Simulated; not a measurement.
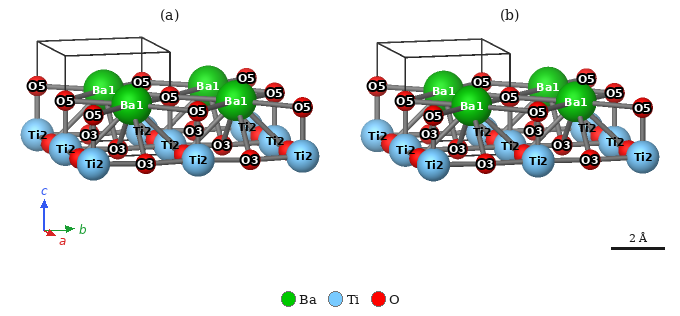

The structure of a crystal of BaTiO$_{3}$ (set up in P4mm) before (left) and after (right) a relaxation, at one scale.

A ball-and-stick model of the cell of the calculation, repeated 2 × 2 × 1 with one cell outlined, seen slightly off an axis.

Case: biaxial strain in the a-b plane of +4.5 %; c and atoms relaxed.

All numbers below come from DFT PBEsol, scalar-relativistic, plane waves, PAW.

Input file:
```yaml
crystal:
  lattice:
    - [4.1334854956, 0.0, 0.0]
    - [0.0, 4.1334854956, 0.0]
    - [0.0, 0.0, 3.9348505368]
  atoms:
    - { symbol: Ba, position: [0.5, 0.5, 0.5768251875] }
    - { symbol: Ti, position: [0.0, 0.0, 0.0856002311] }
    - { symbol: O, position: [0.0, 0.5, 0.0675449126] }
    - { symbol: O, position: [0.5, 0.0, 0.0675449126] }
    - { symbol: O, position: [0.0, 0.0, 0.5624817462] }
basis:
  ecutwfc: 420
kpoints:
  mp_grid: { grid: [8, 8, 8] }
hamiltonian:
  xc: pbesol
scf:
  occupations: { method: gaussian, width: 0.02 }
output:
  forces: true
  stress: true
  eigenvalues: true
relax:
  adjacent_minimum: "off"
  f_tol: 0.008
  max_steps: 40
  cell: { stress_tol: 0.015, fix: [a, b, gamma] }
```

Launched with:
```bash
dft run input.yaml --threads 1 --pin off --max-ram 2560MiB --backend cpu --events-out ev --progress --plain --runs-dir out
```

Q: Summarise the run.

A: The energy falls by 2.3 meV per atom in 8 accepted moves (11 points after the start). The largest force component goes from 0.11 to 0.00018 eV/Å. The pressure goes from −9.95 to −7.88 GPa. The line search rejected the trial step at point 6 of the run, counted from 0. At 2 points the geometry stayed and the basis and grid were re-selected for the new cell (energy shift of 0.6 meV per atom at most each time). Ti2 moves most relative to the cell: 0.027 Å along −c. By element the largest moves are Ti 0.027 Å, O 0.020 Å, Ba 0.010 Å. The volume changes by −1.5 %, with a = b unchanged at 4.133 Å, c 3.935 → 3.874 Å (−1.5 %). Near-neighbour distances that change, for instance: Ti2–O5 2.058 → 1.979 Å, Ba1–O3 2.879 → 2.844 Å, Ba1–Ti2 3.543 → 3.516 Å, Ti2–O5 (another image) 1.876 → 1.895 Å. Bond angles that change, for instance: O3–Ti2–O3 176.1° → 178.1°, Ti2–O3–Ti2 176.1° → 178.1°. The space group, which depends on the tolerance, stays P4mm (No. 99). Cost: 3.7 min on 1 thread of Intel(R) Xeon(R) Platinum 8259CL CPU @ 2.50GHz (Skylake/Cascade Lake) (shared host), peak memory 0.47 GiB.
